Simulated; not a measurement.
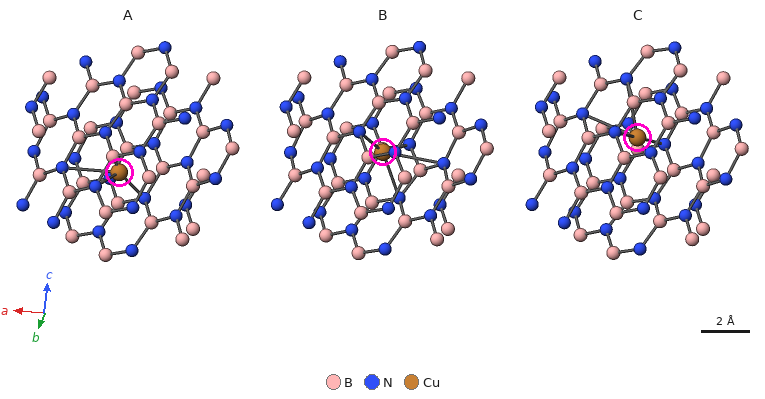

3 geometries from a converged minimum-energy path of a defect cell of composition CuB16N16 (cell charge +1) (33 atoms in the cell), shuffled. Style: ball-and-stick. Shown: the atoms within 5.2 Å of the middle of the path, from a free direction. The moving atom is ringed, with any periodic copies. Bonds to atoms that aren't drawn are left out.

All numbers below come from DFT PBE+D3(BJ), scalar-relativistic, plane waves, PAW. Settings: plane-wave cutoff 420 eV; k-point mesh 2 × 2 × 2; Gaussian smearing 0.02 eV; 5 movable images; climbing image.

Q: One of them is the converged climbing image. Which?

A: B. In order along the path, whose images run from 0 to 6: C (image 1, +0.033 eV), B (image 3, +0.170 eV), A (image 6, 0.000 eV). The Cu atom travels furthest, 1.91 Å from end to end, along [0 1 −1], on a path that bends up to 0.22 Å away from the straight line. At the highest image its nearest neighbour (N) is 1.95 Å away, against 1.95 Å at the start, and the surrounding atoms stand up to 0.17 Å off the mean of their end positions.

Limits of the set-up: the periodic images lie only 6.7 Å apart, so the values are limited by the cell's size; the cell is charged, on a uniform background, and energies carry no finite-size correction.

A run of the PBE+D3(BJ) path search behind this (33 atoms in its input) took 1.8 min (wall time) on 4 threads of AMD EPYC 9R14 (Zen 4), with a peak memory of 1.6 GiB. Command: `dft run input.yaml --threads 4 --pin off --max-ram 8192MiB --backend cpu --events-out ev --progress --plain --runs-dir out`. The host was shared, and the program was a development build.
